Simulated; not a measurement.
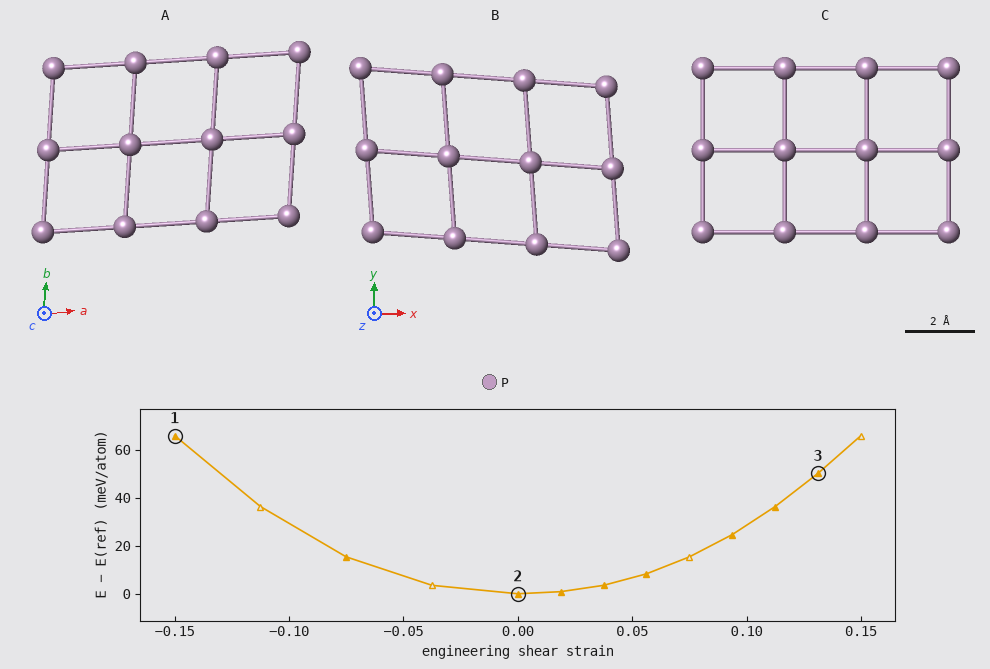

Energy scan for solid P (Pm-3m), in which the cell is strained in shear in the xy plane, with the atoms kept at their fractional coordinates. x, y and z are the Cartesian axes of the input. The frames are shuffled; the numbered points of the plot belong to them. Hollow markers are points alike by symmetry, not computed again. The picture is a ball-and-stick view of the cell of the calculation, repeated 3 × 2 × 3 with one cell outlined, seen along the c axis.

All numbers below come from DFT PBEsol+D3(BJ), scalar-relativistic, plane waves, PAW. Set-up: plane-wave cutoff 420 eV; k-point mesh 24 × 24 × 24; occupations gaussian; smearing width 0.15 eV; no spin polarisation. Energies (free energies at the smearing named) are counted from the relaxed crystal.

Match the frames to the points.

Answer. Point 1 is frame B (the strain −0.15, 65.8 meV/atom); 2 is frame C (the strain 0.00, 0.0 meV/atom); 3 is frame A (the strain 0.1312, 50.1 meV/atom). Of the computed points the lowest is at the strain 0.00, 0.0 meV/atom. The distortion takes the space group from Pm-3m to Cmmm. At the strain −0.15 the cell of the drawing goes a 2.390 → 2.397 Å, b 2.390 → 2.397 Å, γ 90.0° → 98.6°.

Run times: 8 of the runs behind this (PBEsol+D3(BJ) single point) took 4.8 to 9.5 s of wall time each (median 8.7 s), on one thread of Intel Xeon Platinum 8488C (Sapphire Rapids). Launch command: `dft run input.yaml --threads 1 --pin off --max-ram 2560MiB --backend cpu --events-out ev --progress --plain --runs-dir out`. The hosts were shared, so the times are rough. The program was a development build.
